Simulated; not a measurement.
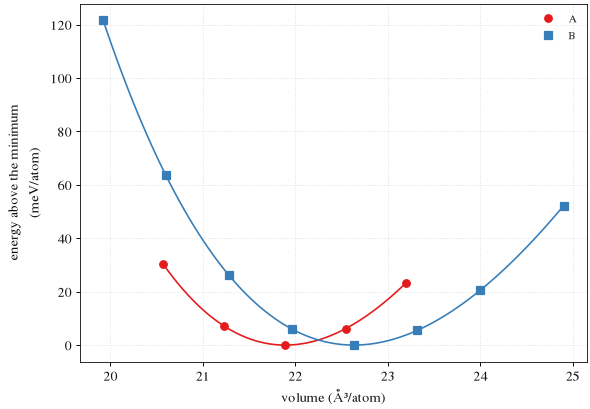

The figure compares two calculations of the energy above the minimum against volume, each curve from its own zero. The first is for In₂Pt, space group Fm-3m (No. 225).

The cell holds 3 atoms.

Computed with an electronic-structure code: third-order Birch-Murnaghan fit to density functional energies at scaled volumes of the given relaxed cell, shape and atoms relaxed at each volume (as far as symmetry leaves them free); energies count from the fitted minimum; plane waves with PAW datasets, Γ-centred k mesh. Level: r2SCAN, no spin polarisation.

- wave cutoff: 500 eV
- k mesh: 12×12×12
- occupations: Gaussian
- smearing width: 0.1 eV

In the second, the level changes from r2SCAN to PBE. The second calculation uses wave cutoff 420.0 eV.

### Which of A and B is the second calculation, and what did the change do?

B. The equilibrium volume rises from 21.89 to 22.64 Å³/atom (+3.4 %) and the bulk modulus falls from 108 to 91 GPa (−16 %).

V0 and the bulk modulus come from third-order Birch–Murnaghan fits.

Time and hardware: 13 of the runs behind this (inputs of 3 atoms) took 4.7 to 90 s of wall time each (median 6.7 s), on one thread of Arm Neoverse V1 or Arm Neoverse V2. The hosts were shared, and the program was a development build.
